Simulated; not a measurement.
The structure in question:

```cif
data_structure
_symmetry_space_group_name_H-M 'P 1'
_symmetry_Int_Tables_number 1
_cell_length_a 2.7084
_cell_length_b 2.7084
_cell_length_c 4.6911
_cell_angle_alpha 73.221
_cell_angle_beta 73.221
_cell_angle_gamma 60.000
_cell_volume 28.10
loop_
_atom_site_label
_atom_site_type_symbol
_atom_site_fract_x
_atom_site_fract_y
_atom_site_fract_z
_atom_site_occupancy
Ir1 Ir 0.00000 0.00000 0.00000 1
Ir2 Ir 0.49990 0.49950 0.49999 1
```

Question: Before looking at a picture, describe the arrangement of atoms.

Answer: The element is iridium. Within 0.01 Å the space group is Fm-3m (No. 225), face-centred cubic: face-centred cubic (Cu type). The cell holds two atoms. About every Ir there are twelve Ir in a cuboctahedral arrangement at 2.71 Å. The bonds build a three-dimensional framework.

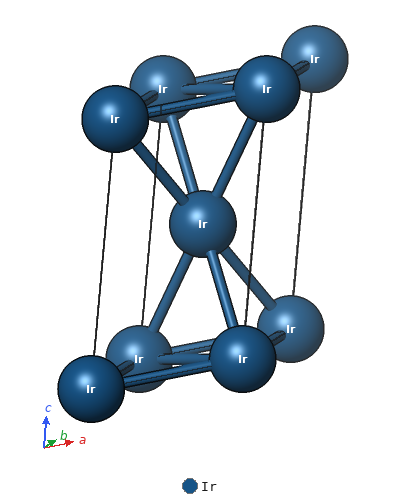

The crystal in a ball-and-stick representation, seen slightly off an axis. The wireframe shows the unit cell.

Source of the structure: a structure as deposited in the Crystallography Open Database. The cell was then strained or its atoms displaced on purpose. The atoms were relaxed in a fixed cell with the program, DFT PBEsol, scalar-relativistic, plane waves, PAW.

The PBEsol relaxation behind this (2 atoms in its input) took 86 s of wall time on one thread of Arm Neoverse V2, with a peak memory of 0.71 GiB. The command was `dft run input.yaml --threads 1 --pin off --max-ram 2560MiB --backend cpu --events-out ev --progress --plain --runs-dir out`. The host was shared, and the program was a development build.
